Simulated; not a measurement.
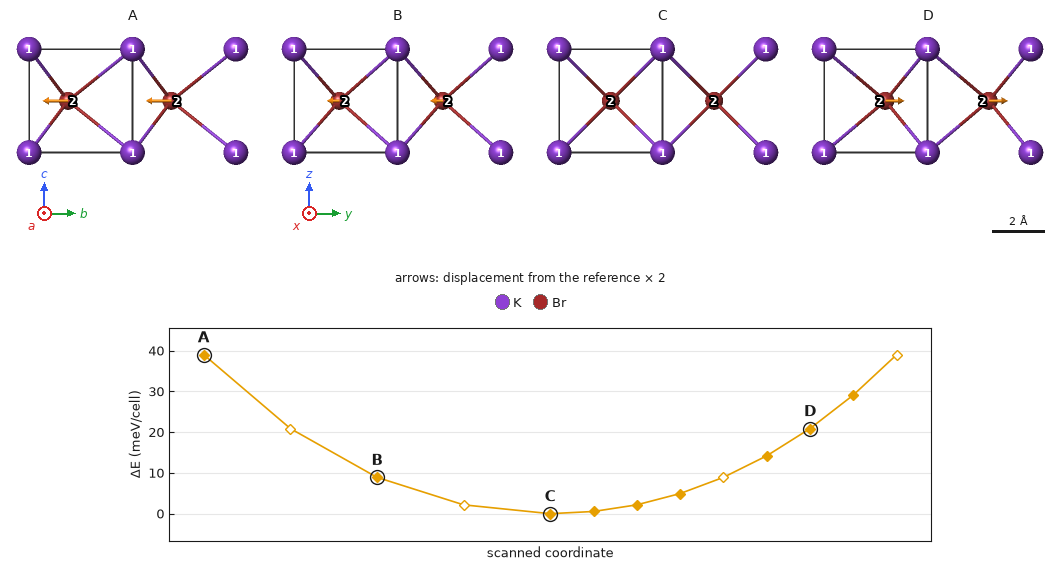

A scan of a crystal of KBr (Pm-3m) along one coordinate. Hollow markers are points alike by symmetry, not computed again. A ball-and-stick model of the cell of the calculation, repeated 2 × 2 × 1 with one cell outlined, seen along the a axis. Orange arrows: displacements from the reference.

Method: DFT LDA, scalar-relativistic, plane waves, PAW. Settings: plane-wave cutoff 420 eV; k-point mesh 6 × 6 × 6; occupations gaussian; smearing width 0.05 eV; no spin polarisation. Energies (free energies at the smearing named) are counted from the cell as listed in its source, which wasn't relaxed.

What is being scanned?

The whole Br sublattice is shifted rigidly, along Cartesian [0 1 0], all else fixed. In the frames the displacement is −0.50 Å (A), −0.25 Å (B), 0.00 Å (C), 0.375 Å (D). The lowest computed point lies at the displacement 0.00 Å (0.0 meV/cell). The end points stand at 39.0 meV/cell (−0.50 Å) and 39.0 meV/cell (0.50 Å). A fit over the points gives a curvature at zero of about 0.28 eV/Å² per cell. The well is symmetric. At the highest point the shortest interatomic distance is 3.24 Å, against 3.50 Å in the reference. The distortion takes the space group from Pm-3m to P4mm.

Timing: 9 of the runs behind this (LDA single point; inputs of 2 atoms) took 0.96 to 2.6 s of wall time each (median 2.5 s), on one thread (processor not recorded). The program was a development build.
